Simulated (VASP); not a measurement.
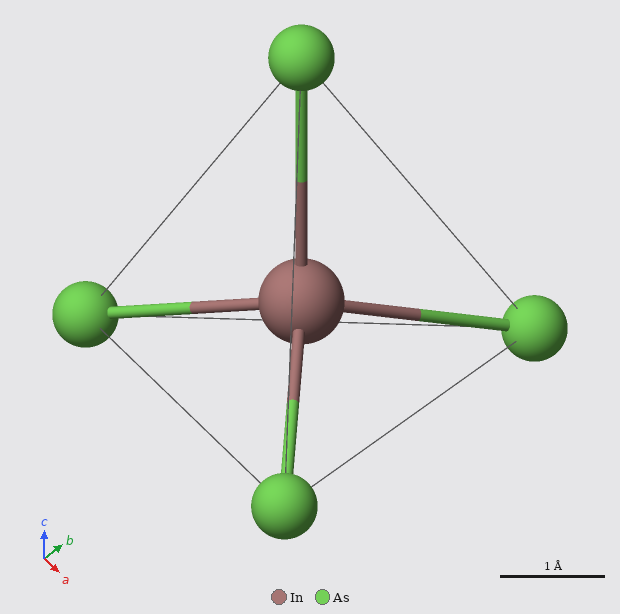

Coordination of In in InAs (P6_3mc). The shape measure S (0 to 100) is the computed least-squares distance from an ideal polyhedron; S = 0 means ideal. Origin: the geometry relaxed with VASP 6.6.1, VASP Kohn-Sham DFT of a periodic cell, PBE, VASP PAW PBE potentials, materialsproject.

Name the coordination polyhedron and say how regular it is.

Answer. InAs4: an essentially ideal tetrahedron (coordination number 4, S = 0.00; next best see-saw, S = 9.7).

Does the central atom sit at the centroid of its ligands?

Answer. Yes, to within 0.01 Å; the site symmetry is 3m.

How long are the bonds?

Answer. 3 × In–As 2.68 Å and 1 × In–As 2.69 Å. The next neighbour, not counted, lies at 4.37 Å.

Cost: the PBE cell relaxation behind this (4 atoms in its input) took 2.1 min of wall time on one MPI rank of Intel Xeon 6975P-C (Granite Rapids). The command was `mpirun -np 1 vasp_std > vasp.out`. The host was shared with other jobs.
